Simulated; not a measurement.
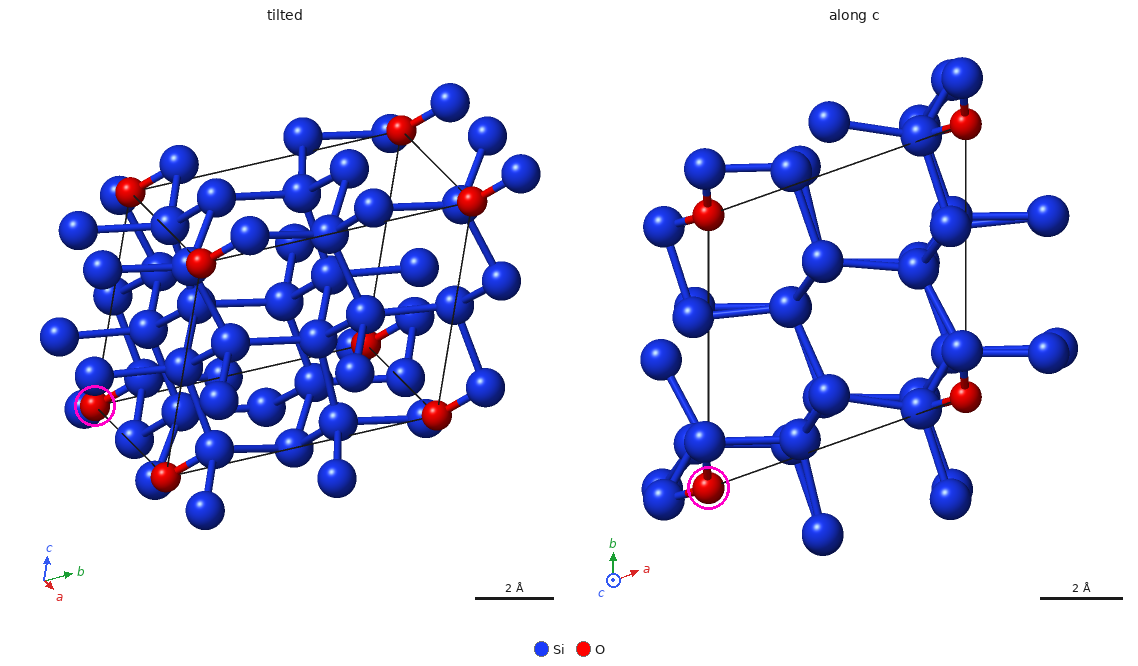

A ball-and-stick rendering, viewed slightly off an axis and along the c axis. The outline marks the simulation cell. Bonded neighbours in the next cells are drawn too.

The composition is Si16O.

Q: What extended units do the bonds make?

A: The bonds build a three-dimensional framework.

Q: Name the atom inside the ring and give its neighbours.

A: It is the only oxygen atom in the cell, bonded to two Si in a bent arrangement at about 1.6 Å.

The cell started as a structure listed in the Materials Project, repeated into a supercell with a point defect put in. Later steps of the study changed the cell or its atoms. It was run through an electronic-structure code as a DFT input.

Cost: the r2SCAN path search behind this took 95 s of wall time on 8 threads of Intel Xeon Platinum 8488C (Sapphire Rapids). Shared host; development build.
